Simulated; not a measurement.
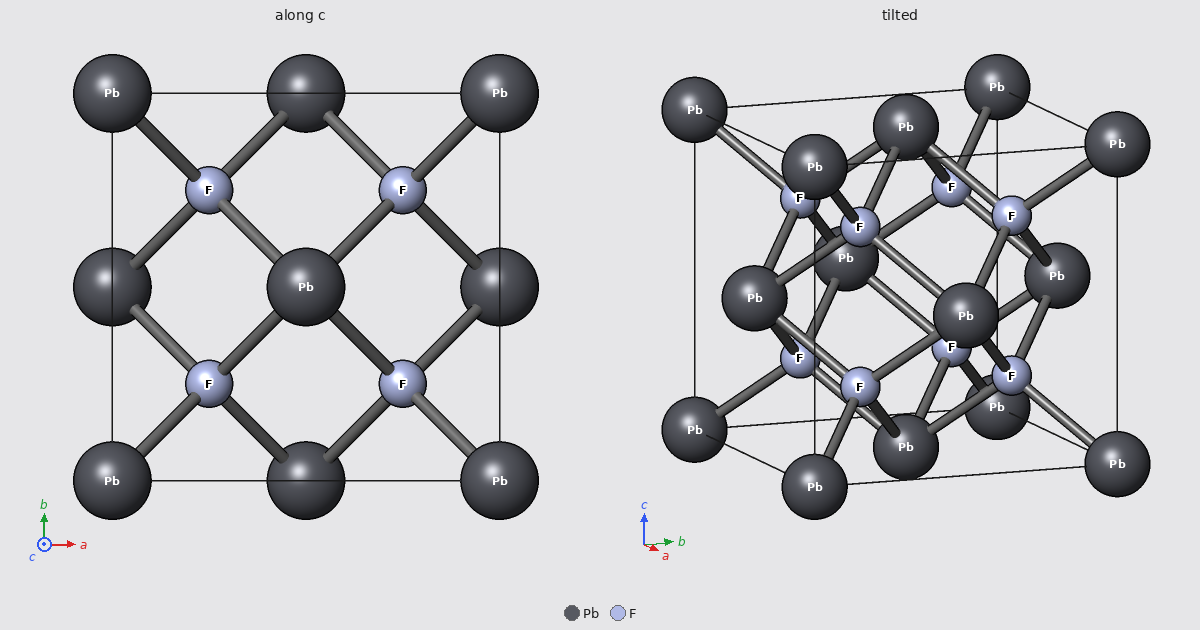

A ball-and-stick rendering, viewed along the c axis and slightly off an axis. Lines trace the edges of the conventional unit cell.

PbF$_{2}$, space group Fm-3m (No. 225), a = 5.89 Å, b = 5.89 Å, c = 5.89 Å, α = 90.00°, β = 90.00°, γ = 90.00°.

Method used: unnamed code, DFT, PBE, plane waves, PAW. It ran with plane waves up to 420 eV, k-points about 0.31 Å⁻¹ apart, no spin polarisation.

### What does the calculation say: metal or gapped?

An insulator at this level, with a gap of 4.44 eV, indirect; the smallest direct gap is 4.56 eV.

### What value of the electronic dielectric constant results?

ε∞ averages 3.3.

Origin of the cell: a structure as deposited in the Crystallography Open Database. Earlier steps of the study may have refined or changed the cell and positions. The program was used for an electronic-structure calculation on it.

The run behind this (3 atoms in its input) took 4.2 s of wall time on 2 threads (processor not recorded). The command was `dft run input.yaml --threads 2 --pin off --max-ram 2211MiB --backend cpu --events-out ev --progress --plain --runs-dir out`. The program was a development build.
